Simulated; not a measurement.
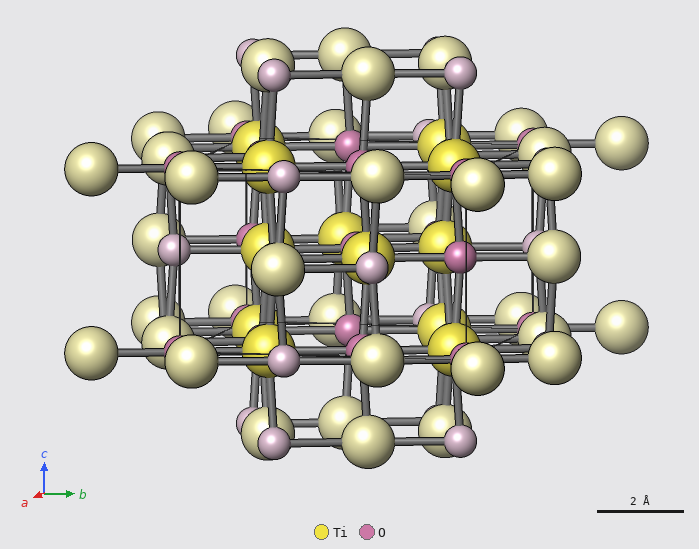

Drawn in the ball-and-stick manner and seen slightly off an axis. The parallelepiped is the conventional unit cell. Periodic images bonded to atoms of the box are shown as well, in fainter colours.

What structure is drawn here?

- Its composition is Ti4O5.
- It belongs to space group I4/m (No. 87) and has a body-centred tetragonal lattice.
- Counting shared atoms by their share gives 8 Ti, 10 O, or 18 atoms.
- Each Ti has six O in a distorted octahedral arrangement at about 2.1 to 2.2 Å. O takes two kinds of site: 8h with five Ti in a distorted square pyramidal arrangement at about 2.2 Å; 2a with four Ti in a square planar arrangement at about 2.1 Å. Some metal-metal contacts may not be counted.
- The bonds build a three-dimensional framework.

Origin of the cell: a structure listed in the Materials Project. The cell was then strained or its atoms displaced on purpose. It was run through an electronic-structure code as a DFT input.

At this level of theory the run's own cell isn't at rest (stretched, at -26 GPa and forces up to 0.6 eV/Å), so its distances can differ from those at equilibrium, the more so the softer the solid.
